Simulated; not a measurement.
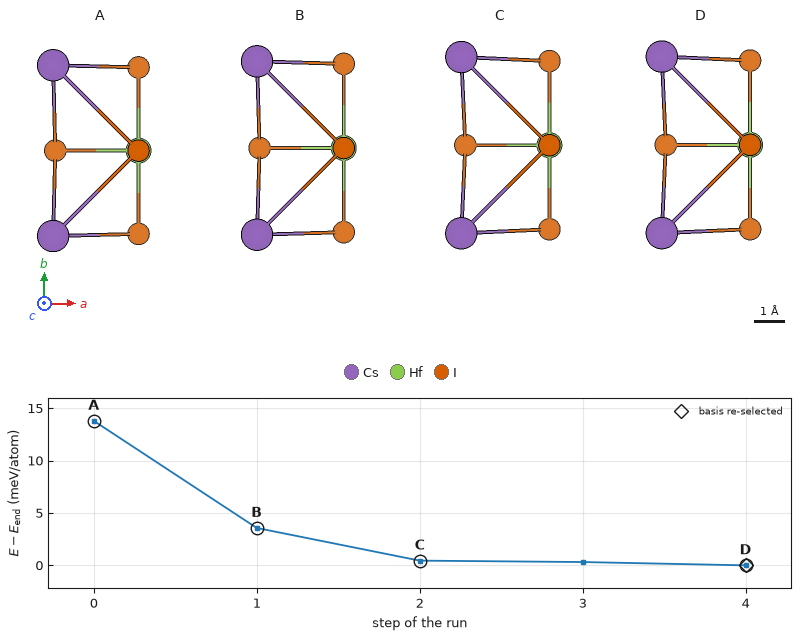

Frames of a relaxation of a crystal of Cs2HfI6 (built on the database type), marked on the history of the run. The picture is a ball-and-stick view of the atoms within 4.2 Å of the atom that moves most (axes of the conventional cell (4 times the calculation's cell)), seen along the c axis. Lengths and directions refer to the drawn axes.

Case: structure reported for this formula (Fm-3m, No. 225).

Method: DFT PBE, scalar-relativistic, plane waves, PAW.

The input:
```yaml
crystal:
  lattice:
    - [0.0, 5.8045, 5.8045]
    - [5.8045, 0.0, 5.8045]
    - [5.8045, 5.8045, 0.0]
  atoms:
    - { symbol: Cs, position: [0.25, 0.25, 0.25] }
    - { symbol: Cs, position: [0.75, 0.75, 0.75] }
    - { symbol: Hf, position: [0.0, 0.0, 0.0] }
    - { symbol: I, position: [0.7563, 0.2437, 0.2437] }
    - { symbol: I, position: [0.2437, 0.7563, 0.2437] }
    - { symbol: I, position: [0.2437, 0.7563, 0.7563] }
    - { symbol: I, position: [0.7563, 0.2437, 0.7563] }
    - { symbol: I, position: [0.2437, 0.2437, 0.7563] }
    - { symbol: I, position: [0.7563, 0.7563, 0.2437] }
basis:
  ecutwfc: 420
kpoints:
  mp_grid: { grid: [4, 4, 4] }
hamiltonian:
  xc: pbe
scf:
  occupations: { method: gaussian, width: 0.02 }
output:
  forces: true
  stress: true
  eigenvalues: true
relax:
  adjacent_minimum: "off"
  f_tol: 0.01
  max_steps: 80
  cell: { stress_tol: 0.05 }
```

Launched with:
```bash
dft run input.yaml --threads 1 --pin off --max-ram 2560MiB --backend cpu --events-out ev --progress --plain --runs-dir out
```

### Describe the path.

The largest moves relative to the cell, 0.059 Å, are those of I4, I5, I6, I7, I8 and I9. I6 goes along +a. Cs and Hf stay in place. Cell: a = b = c 11.609 → 12.003 Å (+3.4 %). Volume +10.5 %. Some distances before and after: Cs1–I5 4.105 → 4.246 Å, Hf3–I5 2.829 → 2.866 Å. The space group stays Fm-3m (No. 225). The energy falls by 13.8 meV per atom in 3 accepted moves (4 points after the start). The largest force component goes from 0.21 to 0.0052 eV/Å. The pressure goes from 1.37 to −0.01 GPa. The SCF was repeated once at an unchanged geometry on a basis and grid sized afresh for the cell, which shifted the energy by 0.3 meV per atom at most. The run took 2.1 min on 1 thread of Arm Neoverse V1 (shared host), peak memory 0.81 GiB. Energy changes below include the shifts from bases selected anew. From step 0 to 1: volume +4.7 %, energy −10.2 meV per atom. From step 1 to 2: I atoms move most (0.05 Å), volume +5.0 %, energy −3.1 meV per atom. From step 2 to 4: volume +0.6 %, energy −0.5 meV per atom.

| step | E − E(0), meV/atom | largest force component, eV/Å | pressure, GPa | volume, Å³/atom | note |
| --- | --- | --- | --- | --- | --- |
| 0 | 0.00 | 0.2067 | 1.37 | 43.459 |  |
| 1 | -10.23 | 0.0193 | 0.42 | 45.483 |  |
| 2 | -13.35 | 0.0550 | 0.15 | 47.757 |  |
| 3 | -13.48 | 0.0050 | 0.00 | 48.032 |  |
| 4 | -13.80 | 0.0052 | -0.01 | 48.032 | same geometry, new basis |
